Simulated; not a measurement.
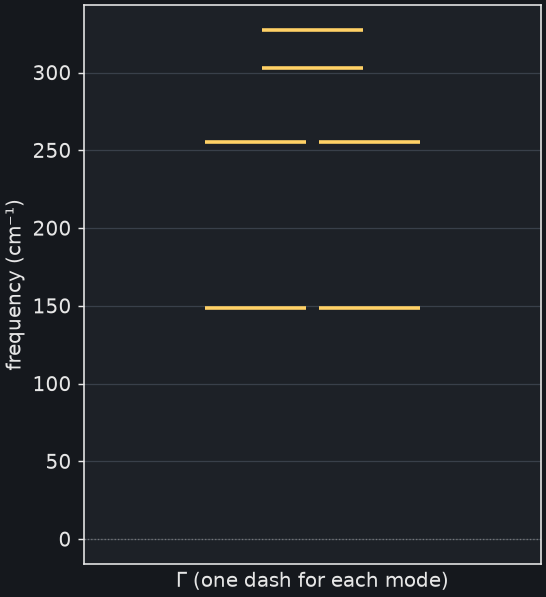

The figure shows the zone-centre optical phonon frequencies (the three acoustic modes are left out) for HfS₂, space group P-3m1 (No. 164).

Starting cell:
```
Hf S
1.0
     3.61612    0.00000    0.00000
    -1.80806    3.13165    0.00000
     0.00000    0.00000    5.85015
Hf S
1 2
Direct
  0.00000 0.00000 0.00000
  0.66667 0.33333 0.75137
  0.33333 0.66667 0.24863
```

How it was computed, with an electronic-structure code: harmonic phonon frequencies at the zone centre with atoms at rest in the given cell, without the long-range term of polar modes, the three translations left out, imaginary frequencies are negative; plane waves with PAW datasets, Γ-centred k mesh. Level: PBE with D3(BJ), no spin polarisation.

wave cutoff 420 eV; k mesh 12×12×6; occupations fixed; volume relative to the relaxed cell 1.02; phonon method linear response.

This calculation gives: highest mode 327.1 cm⁻¹ and lowest optical mode 148.9 cm⁻¹.

Now the cell is compressed by 3.9 % in volume, to 21.22 Å³/atom, with its shape relaxed. How do these quantities change?

The highest mode rises from 327.1 to 335.4 cm⁻¹ (+2.5 %) and the lowest optical mode rises from 148.9 to 153.8 cm⁻¹ (+3.3 %). The shift of the highest mode amounts to a Grüneisen parameter of 0.63.

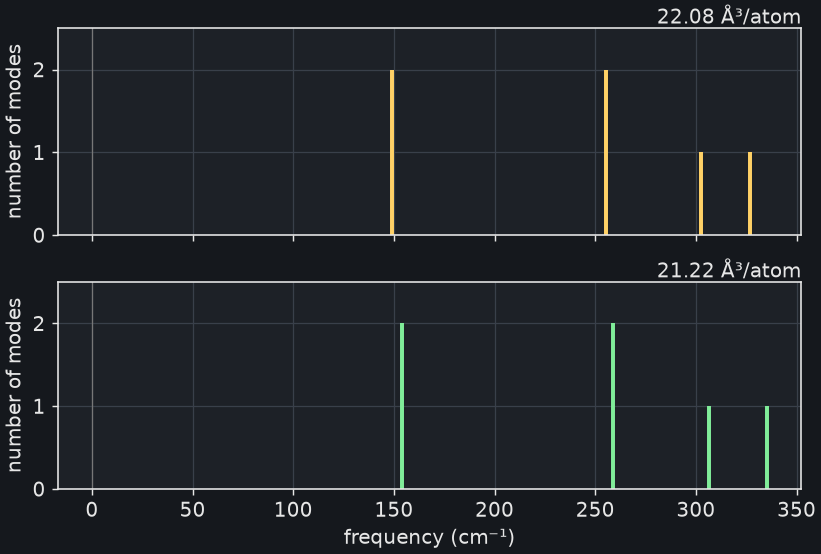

The two results together.

Timing: of two timed runs behind this (PBE+D3(BJ) phonon), the shorter took 2.5 min of wall time and the longer 2.6 min, on one thread of AMD EPYC 9R45 (Zen 5). Launch command: `dft run input.yaml --threads 1 --pin off --max-ram 3072MiB --backend cpu --events-out ev --progress --plain --runs-dir out`. The hosts were shared with other jobs. The program was a development build.
